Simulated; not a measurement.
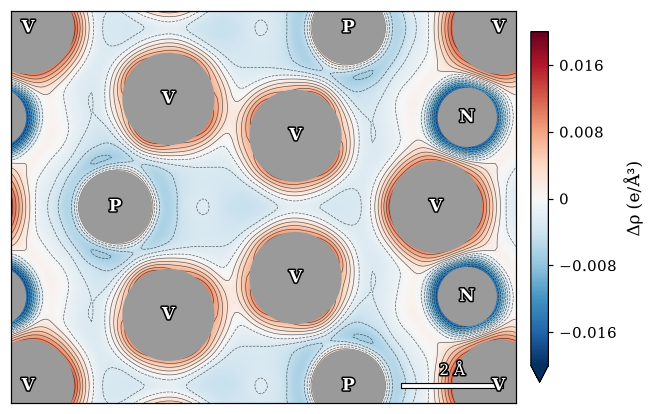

V3PN: difference of two self-consistent densities at the same geometry, ρ(LDA) − ρ(PBE), on the (100) plane of the conventional cell. Grey discs cover the cores, where the PAW densities can't be compared. Cores are masked to 0.9 Å (V), 0.8 Å (P) and 0.6 Å (N).

Space group Cmcm; computed without spin polarisation. The cell comes from a database of computed structures, not from a measurement.

Both runs: unnamed code, scalar-relativistic, plane waves and PAW, same cutoff, k-points and PAW files (made with PBE).

What differs between the two levels of theory?

Against PBE, and outside the masked cores, the largest gain lies at the edge of the masked core of V, and the largest loss lies at the edge of the masked core of N. Bader charges are V +1.04 to +1.11, P −1.54 and N −1.66 e with PBE and V +0.97 to +1.05, P −1.39 and N −1.60 e with LDA. At this volume the pressure is 2 GPa with PBE and −12 GPa with LDA.

Of two timed runs behind this (inputs of 10 atoms), the shorter needed 92 s of wall time and the longer 1.7 min, on 2 threads of Arm Neoverse N1. The hosts were shared, so the times are rough. The program was a development build.
